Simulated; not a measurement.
System: Ge, space group I4_1/amd (No. 141).

The given structure:
```xyz
8
Lattice="0.0000 0.0000 -2.7933 -2.5630 -2.5630 -1.3967 -10.2521 10.2521 0.0000" Properties=species:S:1:pos:R:3 pbc="T T T"
Ge   -1.9223   -0.6408   -2.0950
Ge   -9.6113    7.0483   -0.6983
Ge   -7.0483    4.4853   -2.0950
Ge   -4.4853    1.9223   -0.6983
Ge   -4.4853   -0.6408   -1.3967
Ge  -12.1743    7.0483   -2.7933
Ge   -9.6113    4.4853   -1.3967
Ge   -7.0483    1.9223   -2.7933
```

Calculation: rigid opening of a crystal across a plane by lengthening cell vector c along the normal, one cut a cell, unrelaxed, by plane-wave density functional theory with PAW datasets, free energies less that of the undisturbed cell; scalar-relativistic. Level: PBEsol, no spin polarisation.

- wave cutoff: 420 eV
- k mesh: 22×16×4
- occupations: Gaussian
- smearing width: 0.15 eV
- k shift: (0, 0, 0) (mesh steps)
- start: relaxed
- height of the cut: 0 (fraction of cell vector c)

Describe the result: the separation energy and traction against opening. The opening takes the values 0.0, 0.5, 1.0, 2.0, 3.0, 6.0 Å.

The energy levels off at about 1770 mJ/m², the work of separating the two rigid halves, or 887 mJ/m² for each new face on average. The separation energy rises from 0.0 mJ/m² at opening 0.0 Å to 1774.6 mJ/m² at 6.0 Å. The traction goes from 0.17 GPa at opening 0.0 Å to 0.00 GPa at 6.0 Å, not monotonically, with a high of 11.34 GPa at 0.5 Å. The greatest sampled traction is 11.3 GPa. The opening at greatest traction is 0.5 Å.

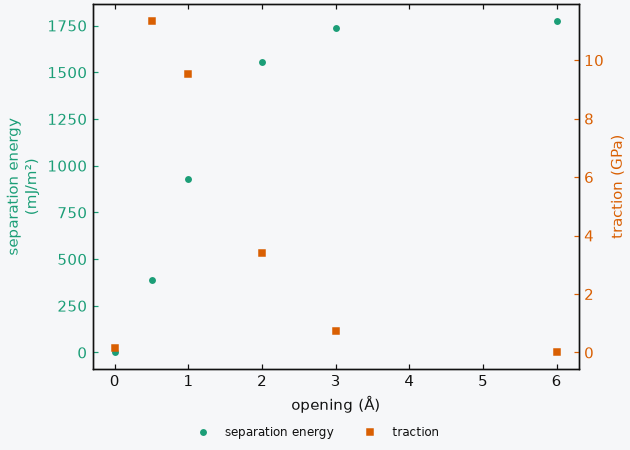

Timing: 6 of the runs behind this (PBEsol single point; inputs of 8 atoms) took 46 to 80 s of wall time each (median 53 s), on 2 threads of AMD EPYC 9R45 (Zen 5). Launch command: `dft run input.yaml --threads 2 --pin off --max-ram 5120MiB --backend cpu --events-out ev --progress --plain --runs-dir out`. The hosts were shared, so the times are rough. The program was a development build.
